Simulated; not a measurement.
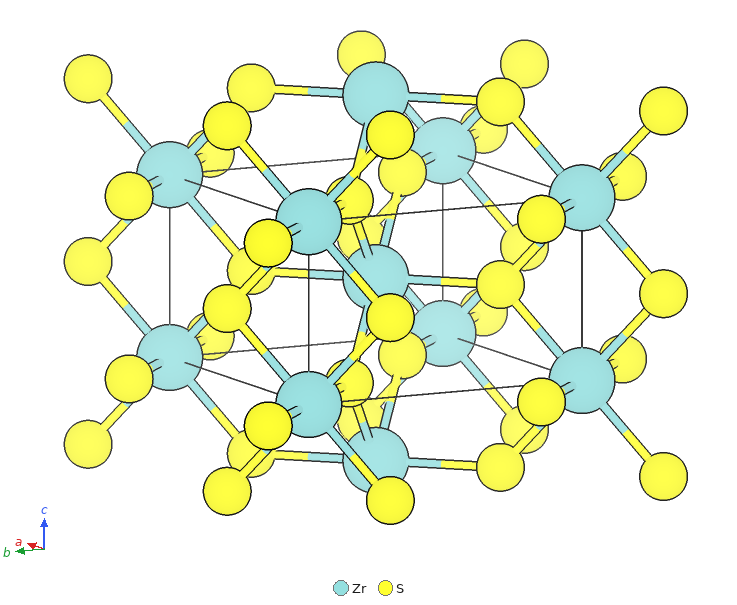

An orthographic ball-and-stick view of the structure, from a general direction. The outline marks the conventional unit cell. Bonds that leave the box are completed with the atoms at their other ends.

- It has the composition ZrS2.
- The atoms follow space group P4_2/mnm (No. 136); the Bravais lattice is primitive tetragonal.
- Structure type: rutile.
- Atoms per cell: 6 (2 Zr, 4 S).
- Around each Zr lie six S in an octahedral arrangement. Around each S lie three Zr. Some metal-metal contacts may not be counted.
- The bonds build a three-dimensional framework.

The structure comes from a structure listed in the Materials Project, with elements exchanged, so it need not be a known form of the compound. Earlier steps of the study may have refined or changed the cell and positions. A calculation with the program used it as input.

Timing: a run of the calculation behind this (6 atoms in its input, 2 SCF iterations) took 29 s of wall time on one thread of Intel Xeon Platinum 8259CL (Skylake/Cascade Lake), with a peak memory of 0.54 GiB. The host was shared with other jobs. The program was a development build.
